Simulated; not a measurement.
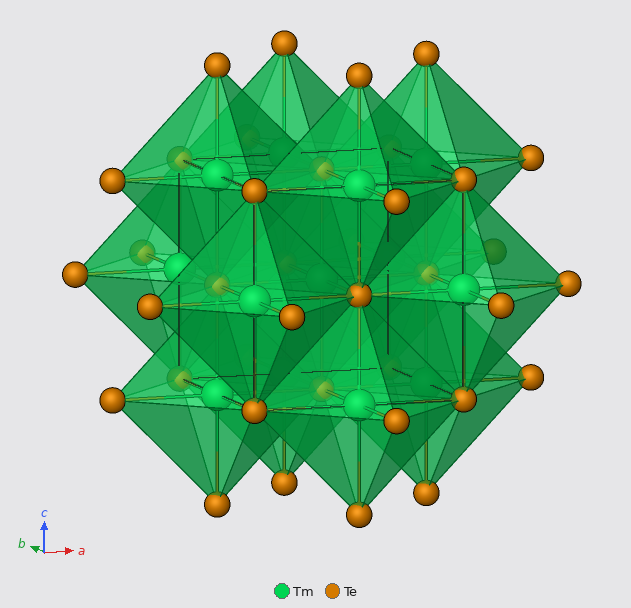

Shown here is a polyhedral view of the crystal, taken slightly off an axis. The conventional unit cell is outlined; an atom on or near a face, edge or corner is repeated at each equivalent position. Some atoms of the next cells are drawn as well.

The composition is TmTe.

Give the prototype.

Answer. Rock salt (NaCl type).

Which atoms are bonded to Tm?

Answer. Each Tm has six Te in an octahedral arrangement.

What extended units do the bonds make?

Answer. The bonds build a three-dimensional framework.

How do the coordination polyhedra connect to each other, and what are they?

Answer. The polyhedra are TmTe6 octahedra; they share corners and edges.

The picture shows a structure as deposited in the Crystallography Open Database, scaled to 96.8 % of the listed volume; the geometry isn't optimised. It went into a calculation with the program.

The run behind this (4 atoms in its input) took 5.7 min on one thread (processor not recorded). The program was a development build.
